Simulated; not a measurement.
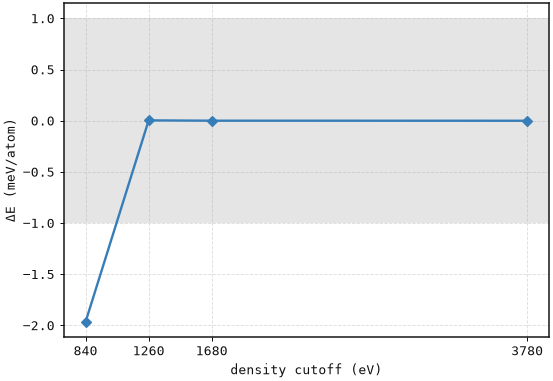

One cell, run at 4 values of the density cutoff.
C (Cmme, 4 atoms in the cell); DFT LDA, scalar-relativistic, plane waves, PAW; cutoff 420 eV, 18×18×6 k-mesh, Gaussian smearing of 0.1 eV.
ΔE is the free energy less its value at the largest setting, 3780 eV.
Dashed lines or grey bands mark the tolerance: 1 meV/atom.

**From which setting is the free energy converged to 1 meV/atom?**

The free energy is within 1 meV/atom of the largest setting's value from 1260 eV on. It is off by −2 meV/atom at 840 eV.

Run times: 4 timed runs behind this (LDA single point; inputs of 4 atoms) needed 20 to 31 s of wall time each, on one thread of Intel Xeon at 2.5 GHz (Skylake/Cascade Lake). The hosts were shared, and the program was a development build.
